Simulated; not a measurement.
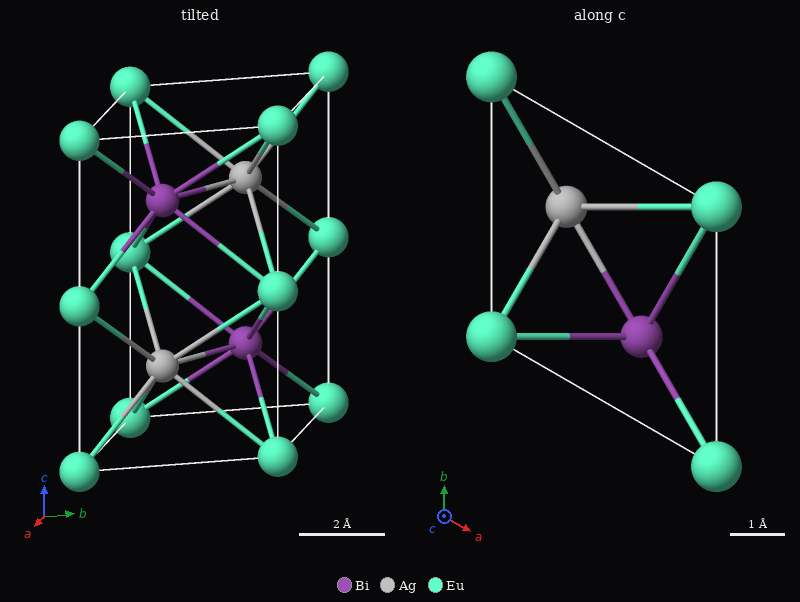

The figure gives a ball-and-stick picture of the atoms, viewed slightly off an axis and along the c axis. The parallelepiped is the conventional unit cell. Cell: a = 4.87 Å, b = 4.87 Å, c = 8.13 Å, α = 90.00°, β = 90.00°, γ = 120.00°.

What is drawn is a structure as deposited in the Crystallography Open Database, scaled to 99.6 % of the listed volume; it hasn't been relaxed. It was run through an electronic-structure code as a DFT input.

Explain the picture.

Answer. The structure is one of EuAgBi. The structure has P6_3/mmc (No. 194) symmetry and a primitive hexagonal lattice. In terms of structure types, this is ZrBeSi type. The cell has 6 atoms, namely 2 Eu, 2 Ag, 2 Bi. Each Bi is bonded to six Eu and three Ag (about 3.5 Å to Eu, 2.8 Å to Ag). Ag bonds to six Eu and three Bi (about 3.5 Å to Eu, 2.8 Å to Bi). Each Eu has six Bi and six Ag (about 3.5 Å to Bi, 3.5 Å to Ag). The bonds build a three-dimensional framework.

The calculation used an electronic-structure code, DFT, PAW plane waves, PBE+U, with a kinetic-energy cutoff of 420 eV, k-points about 0.25 Å⁻¹ apart, Fermi-Dirac smearing of 0.054 eV, U = 4.04 eV and J = 0.65 eV on Eu f, collinear spins.

Which atoms carry magnetic moments in this run, and how do they order?

Answer. The state reached is antiferromagnetic. Sizes: Eu 7.0 μB; net moment 0.0 μB in the run's cell of 12 atoms.

How large a gap does the method give, if there is one?

Answer. No gap: in this calculation bands cross the Fermi level.

How charged are the atoms, by the Bader scheme?

Answer. Eu +1.22 e; Ag -0.43 e; Bi -0.79 e.

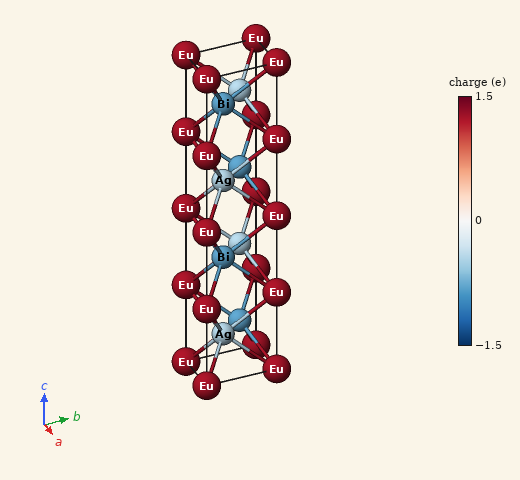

The atoms coloured by those charges. The run's cell of 12 atoms is drawn, so axes and origin can differ from the first picture.

Is this the optimised geometry for these settings?

Answer. No. The largest force is 0.02 eV/Å. The pressure is 2.7 GPa, so the cell would expand.

Cost: the run behind this (12 atoms in its input) needed 7.8 min of wall time on 2 threads (processor not recorded). The program was a development build.
